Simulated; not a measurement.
**Single-point calculation, with input and output: BaTiO3 (part 1 of 2)**

BaTiO3 (slab, 20 atoms in the cell), computed with DFT PBEsol, scalar-relativistic, plane waves, PAW, no spin polarisation.

The structure derives from an entry of the Crystallography Open Database. It belongs to a series of runs on one base structure; here: (1 1 0) slab cut from the bulk. Figures and captions count atoms from 1; the log counts them from 0 in places.

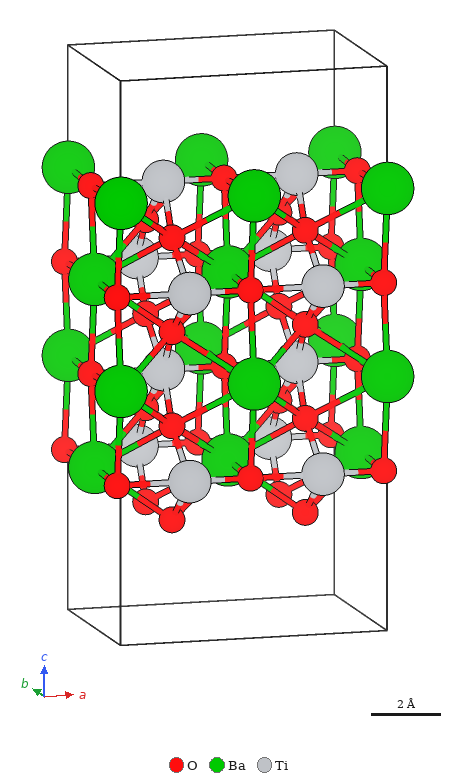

Figure 1. The structure (ball-and-stick view of the 2 × 1 repeat of the cell, with the vacuum cut short, seen slightly off an axis). An atom can appear more than once, as a periodic image.

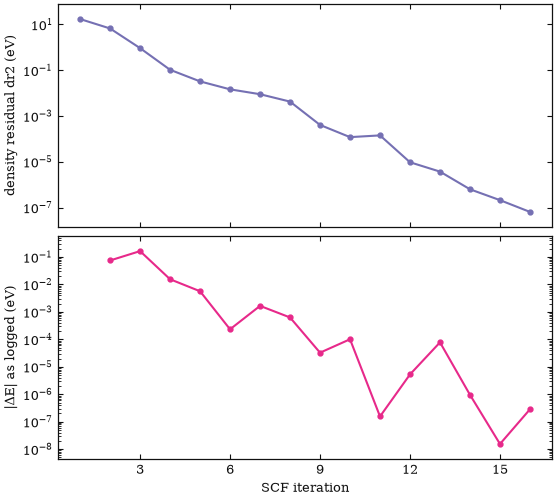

Figure 2. Convergence of the self-consistent field: density residual dr2 and size of the energy change against the SCF iteration. The residual falls almost steadily, with no more than small rises.

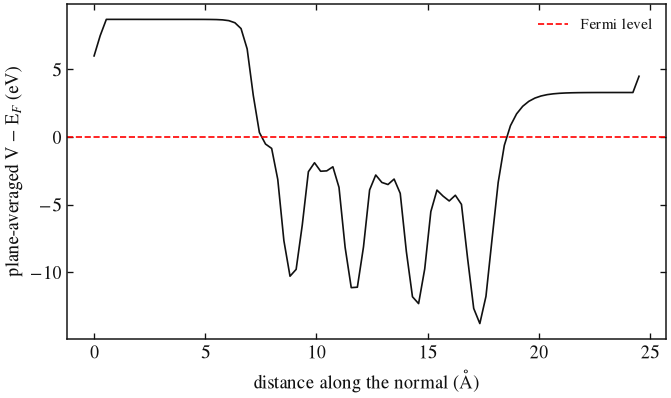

Figure 3. Plane average of the electrostatic potential energy of an electron across the cell, from the Fermi level. The vacuum level lies 3.29 eV above the Fermi level on the upper side and 8.70 eV on the lower.

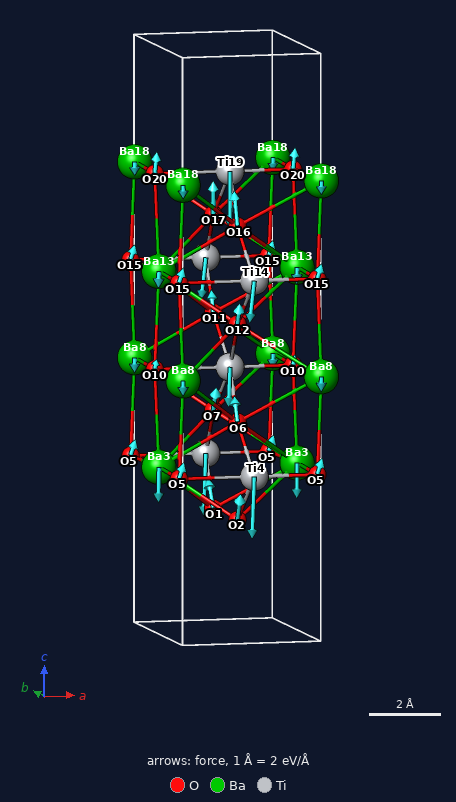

Figure 4. Forces on the atoms as teal arrows (ball-and-stick view of the cell of the calculation, with the vacuum cut short, seen slightly off an axis; atoms are numbered from 1 in the order of the input). The largest act on Ti4 (3.63 eV/Å); Ti19 (3.31 eV/Å); Ti14 (2.48 eV/Å); Ti9 (2.35 eV/Å), among others. The geometry is not a stationary point of this energy.

These pictures come from the run below.

The input:
```yaml
crystal:
  lattice:
    - [4.0433218655, 0.0, 0.0]
    - [0.0, 5.5942635864, 0.0]
    - [0.0, 0.0, 24.7899612762]
  atoms:
    - { symbol: O, position: [0.485902257, 0.75, 0.3025418199] }
    - { symbol: O, position: [0.485902257, 0.25, 0.3025418199] }
    - { symbol: Ba, position: [0.004895799, 0.5, 0.3589584428] }
    - { symbol: Ti, position: [0.520064016, 0.0, 0.3589584428] }
    - { symbol: O, position: [0.9752356709, 0.0, 0.3589584428] }
    - { symbol: O, position: [0.485902257, 0.25, 0.4153750657] }
    - { symbol: O, position: [0.485902257, 0.75, 0.4153750657] }
    - { symbol: Ba, position: [0.004895799, 0.0, 0.4717916886] }
    - { symbol: Ti, position: [0.520064016, 0.5, 0.4717916886] }
    - { symbol: O, position: [0.9752356709, 0.5, 0.4717916886] }
    - { symbol: O, position: [0.485902257, 0.75, 0.5282083114] }
    - { symbol: O, position: [0.485902257, 0.25, 0.5282083114] }
    - { symbol: Ba, position: [0.004895799, 0.5, 0.5846249343] }
    - { symbol: Ti, position: [0.520064016, 0.0, 0.5846249343] }
    - { symbol: O, position: [0.9752356709, 0.0, 0.5846249343] }
    - { symbol: O, position: [0.485902257, 0.25, 0.6410415572] }
    - { symbol: O, position: [0.485902257, 0.75, 0.6410415572] }
    - { symbol: Ba, position: [0.004895799, 0.0, 0.6974581801] }
    - { symbol: Ti, position: [0.520064016, 0.5, 0.6974581801] }
    - { symbol: O, position: [0.9752356709, 0.5, 0.6974581801] }
basis:
  ecutwfc: 420
kpoints:
  mp_grid: { grid: [7, 5, 1] }
hamiltonian:
  xc: pbesol
scf:
  occupations: { method: gaussian, width: 0.05 }
output:
  forces: true
  stress: true
  eigenvalues: true
efield:
  axis: 3
  dipole_correction: true
  ramp_width: 0.04
```

Command:
```bash
dft run input.yaml --threads 2 --pin off --max-ram 5120MiB --backend cpu --events-out ev --progress --plain --runs-dir out
```

Log:
```
Engine: dft, x86_64-unknown-linux-gnu
Pseudopotentials: kind: paw
Pseudopotential: O, paw, valence charge 6, recommended cutoff 420 eV (normal), O.paw
Pseudopotential: Ba, paw, valence charge 10, recommended cutoff 420 eV (normal), Ba.paw
Pseudopotential: Ti, paw, valence charge 12, recommended cutoff 420 eV (normal), Ti.paw
Functional definition: PBEsol
  exchange = pbesol_x
  correlation = pbesol_c
Crystal: 20 atoms, lattice volume = 560.734 Å³
Basis set: ecut = 420 eV, 10989 PW (Γ), exchange–correlation on 60×80×360 points (8 copies of the dense FFT grid, shifted against one another)
Bands: 100, of which v1, the nominal top of the filled ones, is band 80 counted from 1 (79 counted from 0)
Symmetry: 2 space group operations
Space group: Pm (ITA 6), of the structure as read, at distance tolerance 8.2e-5 Å
k-points: 12 of 35 (time reversal used)
Non-local potential: O, projectors of the file, l = 0: 2, l = 1: 2, l = 2: 1
Non-local potential: Ba, projectors of the file, l = 0: 3, l = 1: 2, l = 2: 2, l = 3: 2
Non-local potential: Ti, projectors of the file, l = 0: 3, l = 1: 2, l = 2: 3, l = 3: 1
PAW form: soft (Blöchl's): semilocal exchange-correlation on the pseudo side does not see the compensation charge
PAW frozen core: O, regenerated for the run's functional, and the local potential with it (the file was generated under x = pbe(κ = 0.804, μ = 0.2195149727645171), c = pbe(β = 0.06672455060314922))
PAW frozen core: Ba, regenerated for the run's functional, and the local potential with it (the file was generated under x = pbe(κ = 0.804, μ = 0.2195149727645171), c = pbe(β = 0.06672455060314922))
PAW frozen core: Ti, regenerated for the run's functional, and the local potential with it (the file was generated under x = pbe(κ = 0.804, μ = 0.2195149727645171), c = pbe(β = 0.06672455060314922))
PAW one-centre angular grid: O, 110 points (default); XC on 64 Gauss nodes
PAW one-centre angular grid: Ba, 194 points (default); XC on 64 Gauss nodes
PAW one-centre angular grid: Ti, 590 points (default); XC on 64 Gauss nodes
Initial density: superposition of atomic densities (neutral atoms: chi_scale 0, normalization atom), corrected by the library's trained network
Initial wavefunctions: pseudopotential atomic-orbital guess
Functional: x = pbesol(κ = 0.804, μ = 0.12345679012345678), c = pbesol(β = 0.046)
```

The PBEsol single point behind this (20 atoms in its input) took 29 s of wall time on 2 threads of Intel Xeon 6975P-C (Granite Rapids), with a peak memory of 1.3 GiB. The host was shared with other jobs. The program was a development build.
